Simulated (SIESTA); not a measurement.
## A series of single points on Bi2Te2Se

System: Bi2Te2Se (R-3m, 5 atoms in the cell).
Method: Kohn-Sham DFT of a periodic cell, PBEsol, PseudoDojo 0.4 standard, converted to PSML, no spin polarisation (SIESTA 5.4.2).

The 6 runs differ only in the geometry, by an even scaling of the cell at fixed fractional positions. The structure derives from a Materials Project entry.

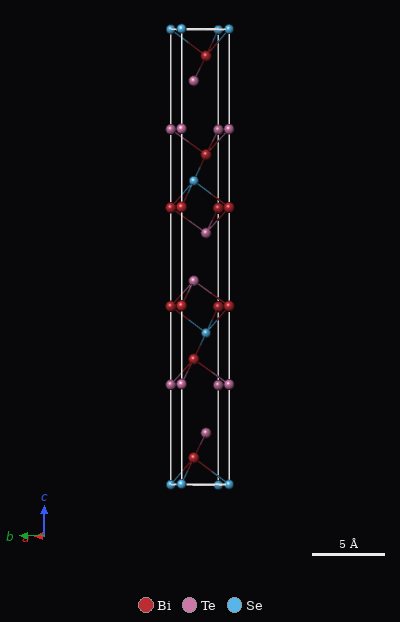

Figure 1. The structure of run 4 (ball-and-stick view of the cell 3 times as large as that of the calculation, set on its symmetry axes, seen at an oblique angle). An atom can appear more than once, as a periodic image.

**Input of run 4**
```
SystemName                      Bi2Te2Se
SystemLabel                     Bi2Te2Se
NumberOfSpecies                 3
NumberOfAtoms                   5
%block ChemicalSpeciesLabel
  1  83 Bi
  2  52 Te
  3  34 Se
%endblock ChemicalSpeciesLabel

LatticeConstant                 1.0 Ang
%block LatticeVectors
     2.1609687617     1.2476358963    10.5855712543
    -2.1609687617     1.2476358963    10.5855712543
     0.0000000000    -2.4952717926    10.5855712543
%endblock LatticeVectors
AtomicCoordinatesFormat         Fractional
%block AtomicCoordinatesAndAtomicSpecies
     0.3917212400     0.3917212400     0.3917212400  1  Bi
     0.6082787600     0.6082787600     0.6082787600  1  Bi
     0.7804048700     0.7804048700     0.7804048700  2  Te
     0.2195951300     0.2195951300     0.2195951300  2  Te
     0.0000000000     0.0000000000     0.0000000000  3  Se
%endblock AtomicCoordinatesAndAtomicSpecies

%block kgrid.MonkhorstPack
    7   0   0  0.0
    0   7   0  0.0
    0   0   7  0.0
%endblock kgrid.MonkhorstPack
XC.Functional                   GGA
XC.Authors                      PBEsol
PAO.BasisSize                   DZP
PAO.EnergyShift                 0.003 Ry
Mesh.Cutoff                     500 Ry
OccupationFunction              FD
ElectronicTemperature           0.05 eV
MaxSCFIterations                120
SCF.MustConverge                false
SCF.Mixer.Method                Pulay
SCF.Mixer.Weight                0.25
SCF.Mixer.History               8
SCF.DM.Tolerance                5.0e-05
SCF.H.Tolerance                 1.0e-03 eV
WriteForces                     true
Charge.Mulliken                 end
%block PAO.Basis
  Bi 4
  n=6 0 2
    5.772 0.000
  n=6 1 2
    8.065 0.000
  n=5 2 2
    3.889 0.000
  n=6 2 1
    8.065
  Te 4
  n=5 0 2
    5.613 0.000
  n=5 1 2
    7.253 0.000
  n=4 2 2
    3.260 0.000
  n=5 2 1
    7.253
  Se 4
  n=4 0 2
    5.129 0.000
  n=4 1 2
    6.708 0.000
  n=3 2 2
    2.662 0.000
  n=4 2 1
    6.708
%endblock PAO.Basis
```

Command:
```bash
siesta Bi2Te2Se.fdf > Bi2Te2Se.out 2>&1
```

Run 2 differs from it as follows:
```diff
-     2.1609687617     1.2476358963    10.5855712543
-    -2.1609687617     1.2476358963    10.5855712543
-     0.0000000000    -2.4952717926    10.5855712543
+     2.1317629009     1.2307738847    10.4425054564
+    -2.1317629009     1.2307738847    10.4425054564
+     0.0000000000    -2.4615477695    10.4425054564
```

**Results, with one run withheld**

| run | volume per atom (Å³) | free energy per atom, from the lowest run given (meV) | pressure (GPa) | gap on the mesh (eV) |
| --- | --- | --- | --- | --- |
| 1 | 32.193 | 15.50 | 3.08 | 0.40 |
| 2 | 32.878 | ? | ? | ? |
| 3 | 33.563 | 0.24 | 0.59 | 0.43 |
| 4 | 34.248 | 0.00 | −0.45 | 0.43 |
| 5 | 34.933 | 3.97 | −1.38 | 0.44 |
| 6 | 35.618 | 12.10 | −2.23 | 0.45 |

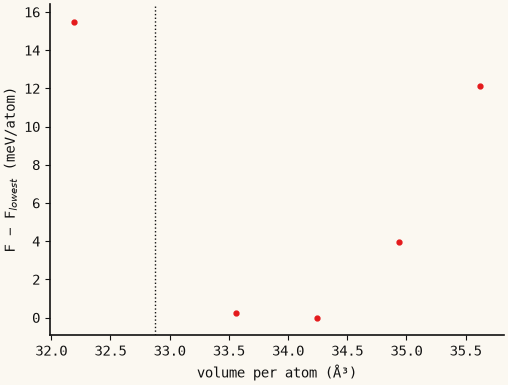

Figure 2. Free energy per atom of the runs given; the dotted line marks run 2.

Fit the runs given and predict run 2.

A cubic polynomial in V^(−2/3) (the Birch–Murnaghan form), fitted to the 5 runs given, misses them by at most 0.05 meV per atom. With x = V^(−2/3) − 0.09514 Å⁻², it reads F = −0.39392 − 649.4 x + 1.3785e+06 x² − 6.9595e+06 x³ (meV per atom). At run 2 it gives 5.31 meV per atom, and the run itself gives 5.20. The slope of the fit gives a pressure −dF/dV of 1.77 GPa there, and the run prints 1.77 GPa. The fit has its minimum at 33.950 Å³ per atom, where V d²F/dV² gives 52.4 GPa. Cell shape and fractional positions are held, so this is the stiffness under even scaling; the relaxed bulk modulus wasn't computed and can be far lower in a crystal of layers, chains or molecules like this one. The gap on the mesh goes, without turning, from 0.40 eV in run 1 to 0.45 eV in run 6; run 2 has 0.41 eV. These are gaps of this functional on this mesh, which can miss the band edges; they aren't the measured gap.

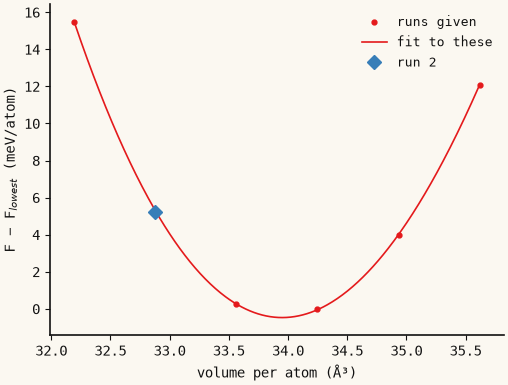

Figure 3. The fit and the withheld run.

**Some lines of the output (run 2)**
```
[...]
outcell: Cell volume (Ang**3)        :    164.3891
stepf: Fermi-Dirac step function
siesta: Etot    =    -13449.303334
siesta: FreeEng =    -13449.303341
        iscf     Eharris(eV)        E_KS(eV)     FreeEng(eV)     dDmax    Ef(eV) dHmax(eV)
siesta: E_KS(eV) =           -13450.5261
siesta: E_KS - E_eggbox =    -13450.5261
siesta: Etot    =    -13450.526150
siesta: FreeEng =    -13450.526250
siesta:         Fermi =      -4.335017
siesta: Cell volume =        164.389144 Ang**3
    Orbital volume contribution        =           4.856796 eV
```

Notes: Points of doubt noted for this run: mulliken charges of long orbitals. Spin–orbit coupling is left out, which matters for Bi. With a small basis of atomic orbitals these values can differ much from converged plane-wave results.

Time and hardware: 6 timed runs behind this (PBEsol single point; inputs of 5 atoms) took 5 to 7.6 min of wall time each (median 5.2 min), on one thread of Intel Xeon 6975P-C (Granite Rapids). The hosts were shared with other jobs.
